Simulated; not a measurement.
# Single-point calculation of In₂P

In₂P (slab, 3 atoms in the cell), computed with DFT PBE, scalar-relativistic, plane waves, PAW, no spin polarisation.

The structure derives from an entry of the Crystallography Open Database. It belongs to a series of runs on one base structure; here: repeats removed: 2. Figures and captions count atoms from 1; the log counts them from 0 in places.

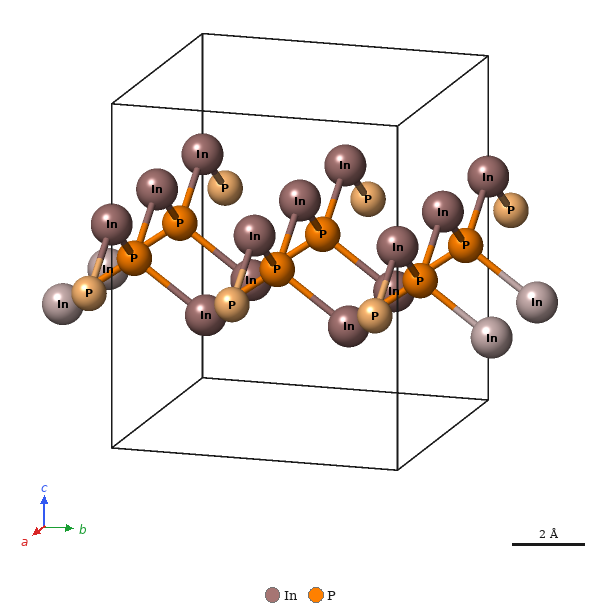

Figure 1. The structure as given in the input (ball-and-stick view of the 2 × 2 repeat of the cell, with the vacuum cut short, seen slightly off an axis; neighbours outside the cell are drawn fainter). An atom can appear more than once, as a periodic image. Near neighbours in the periodic cell (some may lie outside the picture): In has 2 P at 2.58 Å; P has 4 In at 2.58 Å.

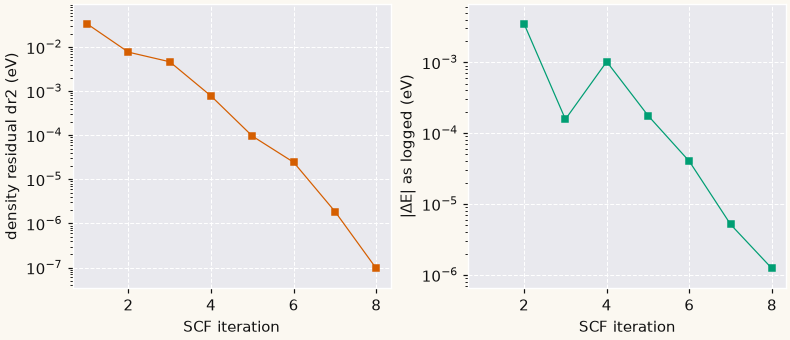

Figure 2. Convergence of the self-consistent field: density residual dr2 and size of the energy change against the SCF iteration. The residual falls at every step.

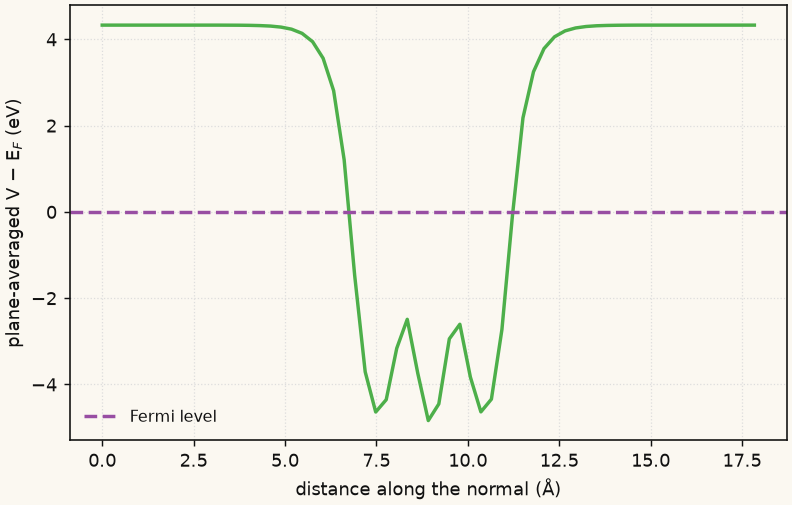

Figure 3. Plane average of the electrostatic potential energy of an electron across the cell, from the Fermi level. The vacuum level lies 4.33 eV above the Fermi level.

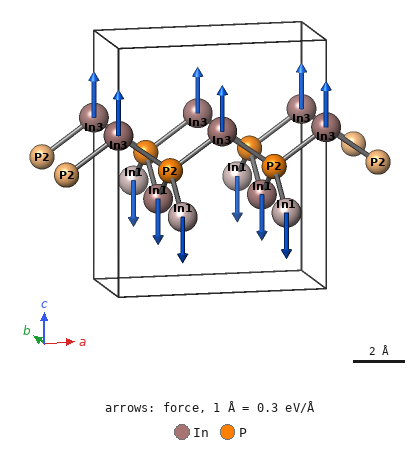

Figure 4. Forces on the atoms as blue arrows (ball-and-stick view of the 2 × 1 repeat of the cell, with the vacuum cut short, seen slightly off an axis; neighbours outside the cell are drawn fainter; atoms are numbered from 1 in the order of the input). The largest act on In1, In3 (0.56 eV/Å). The geometry is not a stationary point of this energy.

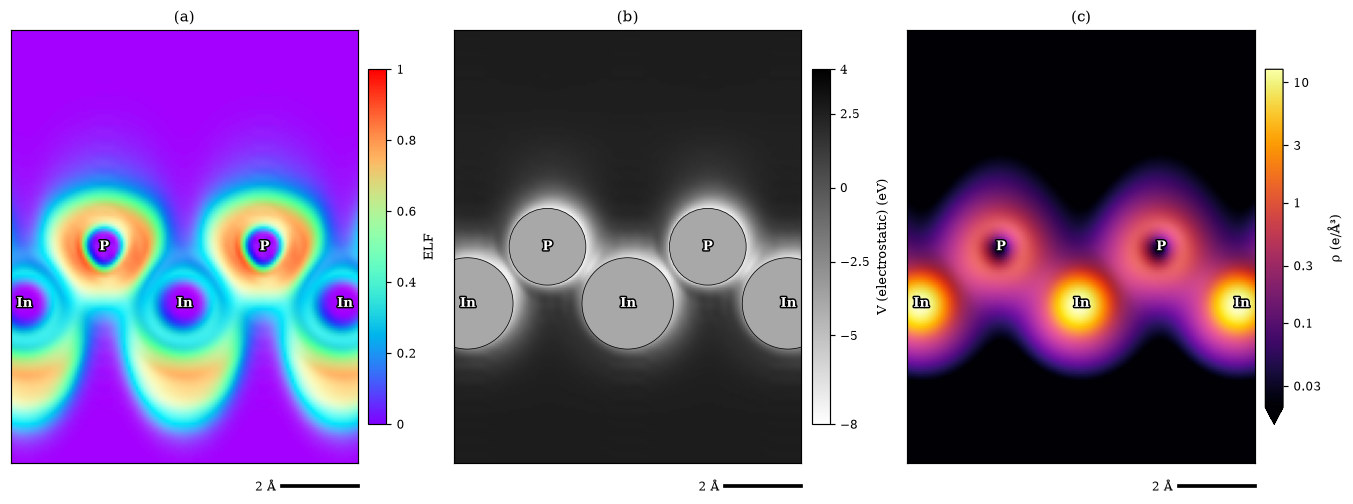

Figure 5. (a) ELF; (b) electrostatic potential energy of an electron; (c) valence electron density on the (100) plane of the calculation cell, a cut from vacuum to vacuum. Grey discs, where drawn, cover atomic cores. Atoms in the plane: In and P. In–P (2.58 Å): ρ is about 0.4 e/Å³ halfway; the ELF is about 0.45 at the midpoint. The density dies away to nearly zero in the vacuum. In a PAW calculation such maps are meaningful between the atoms, not at the nuclei.

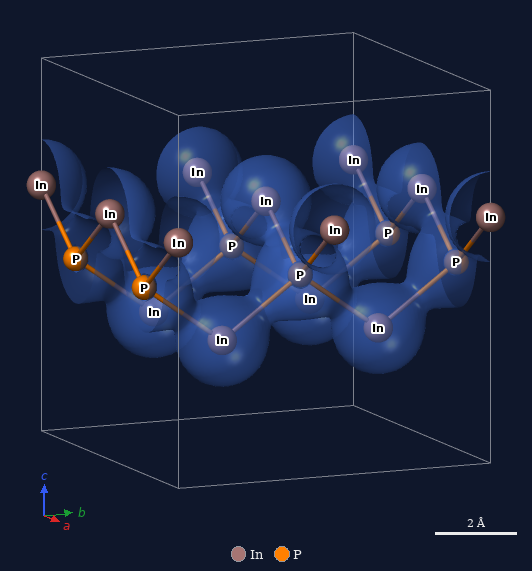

Figure 6. Isosurface of the valence electron density at 0.3 e/Å³ (blue), seen slightly off an axis. Sticks mark near contacts. At this value the density is joined into sheets; it holds about 80 % of the electrons treated as valence (semicore included). On the grid the lowest density along these lines, outside the cores, is 0.4 e/Å³ (In–P, 2.58 Å).

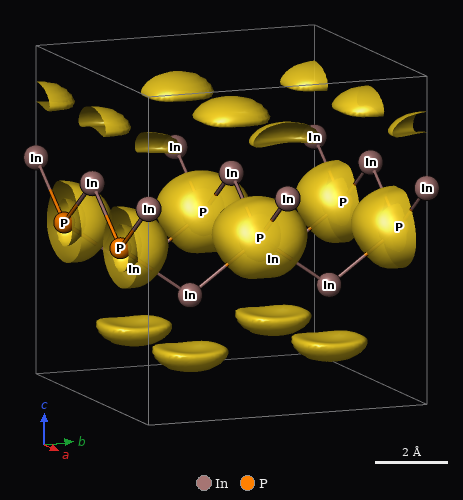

Figure 7. Isosurface of the ELF at 0.65 (yellow), seen slightly off an axis. Core shells and regions of very low density are left out. Sticks mark near contacts. Values along some short contacts: In–P (2.58 Å): the ELF is about 0.45 at the midpoint.

These pictures come from the run below.

The input:
```yaml
crystal:
  lattice:
    - [4.2144047889, 0.0, 0.0]
    - [0.0, 4.2144047889, 0.0]
    - [0.0, 0.0, 17.9800342049]
  atoms:
    - { symbol: In, position: [0.5, 0.5, 0.4171293511] }
    - { symbol: P, position: [0.5, 0.0, 0.5] }
    - { symbol: In, position: [0.0, 0.0, 0.5828706489] }
basis:
  ecutwfc: 420
kpoints:
  mp_grid: { grid: [8, 8, 1] }
hamiltonian:
  xc: pbe
scf:
  occupations: { method: gaussian, width: 0.05 }
output:
  forces: true
  stress: true
  eigenvalues: true
  write_density: true
  write_potential: true
  elf: true
  volumetric_format: npy
efield:
  axis: 3
  dipole_correction: true
  ramp_width: 0.04
```

Launched with:
```bash
dft run input.yaml --threads 1 --pin off --max-ram 2560MiB --backend cpu --events-out ev --progress --plain --runs-dir out
```

What the program printed:
```
Engine: dft, x86_64-unknown-linux-gnu
Pseudopotentials: kind: paw
Pseudopotential: In, paw, valence charge 13, recommended cutoff 420 eV (normal), In.paw
Pseudopotential: P, paw, valence charge 5, recommended cutoff 420 eV (normal), P.paw
Functional definition: PBE
  parameter kappa = 0.804
  parameter beta = 0.06672455060314922
  exchange = pbe_x(kappa = kappa, mu = beta*pi^2/3)
  correlation = pbe_c(beta = beta)
Crystal: 3 atoms, lattice volume = 319.347 Å³
Basis set: ecut = 420 eV, 6169 PW (Γ), exchange–correlation on 60×60×250 points (8 copies of the dense FFT grid, shifted against one another)
Bands: 20, of which v1, the nominal top of the filled ones, is band 16 counted from 1 (15 counted from 0)
Symmetry: 4 space group operations
k-points: 25 of 64
Non-local potential: In, projectors of the file, l = 0: 2, l = 1: 2, l = 2: 2, l = 3: 2
Non-local potential: P, projectors of the file, l = 0: 2, l = 1: 2, l = 2: 2
PAW form: soft (Blöchl's): semilocal exchange-correlation on the pseudo side does not see the compensation charge
PAW one-centre angular grid: In, 590 points (default); XC on 64 Gauss nodes
PAW one-centre angular grid: P, 110 points (default); XC on 64 Gauss nodes
Initial density: superposition of atomic densities (neutral atoms: chi_scale 0, normalization atom), corrected by the library's trained network
Initial wavefunctions: pseudopotential atomic-orbital guess
Functional: x = pbe(κ = 0.804, μ = 0.2195149727645171), c = pbe(β = 0.06672455060314922)
SCF iter   1: F=—  HF=-11949.937566 eV  |F-HF|=—  |Δ(HF+E_count)|=         —  Δρ=2.04e-3  dr2=3.35e-2  ethr=1.77e-3  p=0.000 e·Å  D=1.02e-14 V/Å  ΔV_dip=-0.00 eV  dr2_dipole=3.19e-12  V_vac-E_F(+/−)=4.31/4.31 eV  ⟨swp⟩=7.8  Hψ=2837  notcnv=0
efield: sawtooth ramp at fractional position 0.9800 (placed from the atoms, in the widest stretch of the axis that holds none; the zero of the levels goes with the place), width 0.0400; the density the first Hamiltonian is built on has a dipole p = 0.000 e·Å; the dipole correction subtracts the counter field D = 1.02e-14 V/Å, which shifts the + side's vacuum level by -0.00 eV against the − side's; the planar-averaged density in the ramp window peaks in size at 6.7e-6 e/Å³
preconditioner: auto → LDOS  [metal: Δε(μ)=0.017 eV  Ē_g=13.298 eV  σ=0.050 eV  W_gap=0.18  n_scr=38 (ndim 8)  ℏωp=11.6 eV  f_vac=0.620  D(μ)=5.31/eV (n_scr^D=28)  β→1.0]
SCF iter   2: F=—  HF=-11949.934084 eV  |F-HF|=—  |Δ(HF+E_count)|=   3.48e-3  Δρ=1.05e-3  dr2=7.66e-3  ethr=1.08e-4  p=0.000 e·Å  D=1.54e-5 V/Å  ΔV_dip=-0.00 eV  dr2_dipole=8.43e-8  V_vac-E_F(+/−)=4.31/4.31 eV  ⟨swp⟩=3.0  Hψ=1169  notcnv=0  defer=4
SCF iter   3: F=—  HF=-11949.933927 eV  |F-HF|=—  |Δ(HF+E_count)|=   1.57e-4  Δρ=6.68e-4  dr2=4.64e-3  ethr=2.47e-5  p=0.000 e·Å  D=6.77e-6 V/Å  ΔV_dip=-0.00 eV  dr2_dipole=2.02e-8  V_vac-E_F(+/−)=4.31/4.31 eV  ⟨swp⟩=2.9  Hψ=935  notcnv=0  defer=4
SCF iter   4: F=—  HF=-11949.932904 eV  |F-HF|=—  |Δ(HF+E_count)|=   1.02e-3  Δρ=2.91e-4  dr2=7.77e-4  ethr=1.50e-5  p=0.000 e·Å  D=1.22e-5 V/Å  ΔV_dip=-0.00 eV  dr2_dipole=1.05e-12  V_vac-E_F(+/−)=4.31/4.31 eV  ⟨swp⟩=2.5  Hψ=862  notcnv=0  defer=4
SCF iter   5: F=—  HF=-11949.932727 eV  |F-HF|=—  |Δ(HF+E_count)|=   1.77e-4  Δρ=8.40e-5  dr2=9.57e-5  ethr=2.51e-6  p=0.000 e·Å  D=2.76e-6 V/Å  ΔV_dip=-0.00 eV  dr2_dipole=6.12e-9  V_vac-E_F(+/−)=4.32/4.32 eV  ⟨swp⟩=2.2  Hψ=650  notcnv=0  defer=4
SCF iter   6: F=—  HF=-11949.932687 eV  |F-HF|=—  |Δ(HF+E_count)|=   4.00e-5  Δρ=7.38e-5  dr2=2.44e-5  ethr=3.09e-7  p=0.000 e·Å  D=7.00e-6 V/Å  ΔV_dip=-0.00 eV  dr2_dipole=2.68e-8  V_vac-E_F(+/−)=4.33/4.33 eV  ⟨swp⟩=2.0  Hψ=887  notcnv=0  defer=4
SCF iter   7: F=—  HF=-11949.932682 eV  |F-HF|=—  |Δ(HF+E_count)|=   5.14e-6  Δρ=2.30e-5  dr2=1.87e-6  ethr=7.88e-8  p=-0.000 e·Å  D=-1.48e-6 V/Å  ΔV_dip=0.00 eV  dr2_dipole=2.25e-9  V_vac-E_F(+/−)=4.33/4.33 eV  ⟨swp⟩=2.0  Hψ=891  notcnv=0  defer=4
SCF iter   8: F=-11949.932684 eV  HF=-11949.932684 eV  |F-HF|=2.05e-7  |Δ(HF+E_count)|=   1.23e-6  Δρ=4.13e-6  dr2=9.55e-8  ethr=3.23e-10  p=-0.000 e·Å  D=-1.23e-6 V/Å  ΔV_dip=0.00 eV  dr2_dipole=1.96e-11  V_vac-E_F(+/−)=4.33/4.33 eV  ⟨swp⟩=13.5  Hψ=5328  notcnv=0
SCF 1 converged in 8 iterations: F = -11949.932684 eV  dr2 = 9.55e-8
  greatest PAW one-centre occupation: 0.982 electrons in one spin orbital (limit 2), on the In atom at site 2 (counted from 0), in its partial waves of l = 2
WARN: The output density's exchange-correlation potential varies sharply where the density is thin. Do not read a vacuum level from v_tot or v_xc, or from such a field of the output density. On a cell that repeats whose density bears no net charge and no dipole along the vacuum's axis use v_es (v_loc + v_h of the components); under efield.dipole_correction with no amplitude use v_es + v_field, which holds any external_charges[].barrier, or the levels of the report's work_function block, which leave it out; under a non-zero efield.amplitude the vacuum is tilted and has no level; on a cell that repeats and bears such a dipole with no correction it is tilted too, and efield.dipole_correction with no amplitude gives each side of its ramp a level where efield: is served; in a cell that repeats whose density bears a net charge (total_charge, or a fill off its count) it is curved and has none; of a slab under crystal.periodic whose density bears no net charge use v_es, which has a level on each side, short of where the two are joined; of another it falls or rises all the way out and has none; of a slab beside external_charges read slab_vacuum_level instead, which it has where they leave it neutral. The grid or the basis barely resolves most such structure, and the values can differ between equally converged runs; as a rule a tighter scf.convergence.dr2_threshold does not remove it. Where the density itself ripples (under the LDA too) a higher basis.ecutwfc lessens it. The files hold the spikes' plane waves up to the density's cutoff. Files: v_tot_of_output_density and the like, and their columns of v_z.tsv (output.write_potential); v_xc_of_output_density and the like, and their columns of v_comp_z.tsv (output.write_potential_components). Measured: with its Gaussian average of σ = 0.25 Å subtracted twice, the exchange-correlation potential is over 0.1 eV at 57 of the grid points where the equally averaged density (valence and model cores) is under 1e-3 e/Å³, and 0.873 eV at the most among them, at an averaged density of 2.6e-8 e/Å³. The input density's (outcome.potential() and, of a run that writes arrays, v_tot and v_xc) is over 0.1 eV, so measured, at 213 points of its own thin density, 0.170 eV at the most. See output.write_potential in the manual, Limitations
SCF converged after 8 iterations
Free energy (F): -11949.932684 eV
Harris-Foulkes:  -11949.932684 eV  (|F-HF|=2.05e-7)
Internal energy: -11949.925985 eV  (E = F + TS)
E sigma→0 (E₀):  -11949.929334 eV
Entropy (-TS):   -0.006699 eV (-2.233 meV/atom)
Fermi energy:    -1.248001 eV
Dipole field:    D = -0.000006 V/Å  (p = -0.000010 e·Å, saw-weighted, corrected)
Work function:   Φ+ = 4.3304 eV   Φ− = 4.3303 eV
Levels:          The Fermi level and band energies are counted from a zero that moves with the ramp; work functions are not
--- Per-component energies (eV) ---
  E_band       = -369.702810
  E_kinetic    = 549.913167
  E_local      = -10586.454613  (includes V_loc(G=0)·N_el)
  E_nonlocal   = 766.474352
  E_hartree    = 4880.664523
  E_xc         = -491.166908
  E_vxc        = -257.241937  (∫ρ·V_xc dr)
  E_paw        = -8872.611396  (= ΣΔE_a)
  E_vpaw       = -603.739438  (= ΣTr[D̂ρ^β])
  E_aug_tail   = 0.000054  (compensation charges beyond the density's cutoff)
  E_efield     = 0.000000  (sawtooth field / dipole correction)
  E_vefield    = 0.000000  (∫n·V_field dr)
  E_ewald      = 1803.254836
  E_smearing   = -0.006699  (= −TS)
  E_closure    = 0.000000  (closes the sum)
  Σ components = -11949.932684   (vs F -11949.932684, Δ=0.00e0)
--- Forces (eV/Å), atoms counted from 1 ---
  atom   1  In    -0.00000000     0.00000000    -0.56181599
  atom   2  P      0.00000000     0.00000000     0.00000047
  atom   3  In     0.00000000     0.00000000     0.56181537
  max |Σ_I F_I| component: 1.46e-7 eV/Å
--- Stress (GPa, compression-positive) ---
        0.340262       0.000000       0.000000
        0.000000       0.340237       0.000000
        0.000000       0.000000       0.839908
  P = ⅓ Tr σ = 0.5068 GPa (5.068 kbar)
--- Band table (eV; the first three rows and the last of 25) ---
  k-point 0: bands = ["-15.6798", "-15.5818", "-15.5303", "-15.5303", "-15.4805", "-15.4805", "-15.4771", "-15.4702", "-15.4619", "-15.4508", "-12.0201", "-6.6650", "-3.8145", "-2.9992", "-2.9992", "-0.5239", "0.4211", "1.0041", "2.5239", "2.5239"]
  k-point 1: bands = ["-15.6782", "-15.5779", "-15.5331", "-15.5295", "-15.4863", "-15.4862", "-15.4739", "-15.4659", "-15.4635", "-15.4472", "-11.9373", "-6.6144", "-4.3005", "-2.9468", "-2.9131", "-0.6354", "0.6735", "1.4217", "1.9311", "2.5830"]
  k-point 2: bands = ["-15.6775", "-15.5709", "-15.5361", "-15.5277", "-15.4974", "-15.4946", "-15.4721", "-15.4671", "-15.4594", "-15.4345", "-11.7182", "-6.5559", "-5.1158", "-2.8130", "-2.6486", "-1.0847", "0.9171", "1.0775", "2.5230", "2.6952"]
  k-point 24: bands = ["-15.7187", "-15.5360", "-15.5360", "-15.5288", "-15.4957", "-15.4957", "-15.4869", "-15.4853", "-15.4090", "-15.4090", "-10.7016", "-6.3614", "-6.3614", "-3.9981", "-1.5560", "-1.3431", "-1.3431", "0.3766", "2.2731", "3.4876"]
```

Key numbers:

- outcome: converged
- electrons treated: 31
- free energy: −11949.9327 eV
- work function, top face: 4.33 eV
- work function, bottom face: 4.33 eV
- Fermi energy: −1.248 eV
- gap on the k-point mesh: none (metallic)
- work function (upper face): 4.33 eV
- largest force (length of the vector): 0.562 eV/Å
- hardware: 1 thread of AMD EPYC (Zen 5), 16 GiB of memory available, shared host
- wall time: 7.5 s
- peak memory: 0.54 GiB

Remarks:

Warnings of the run: the exchange-correlation potential is rough where the density is thin.
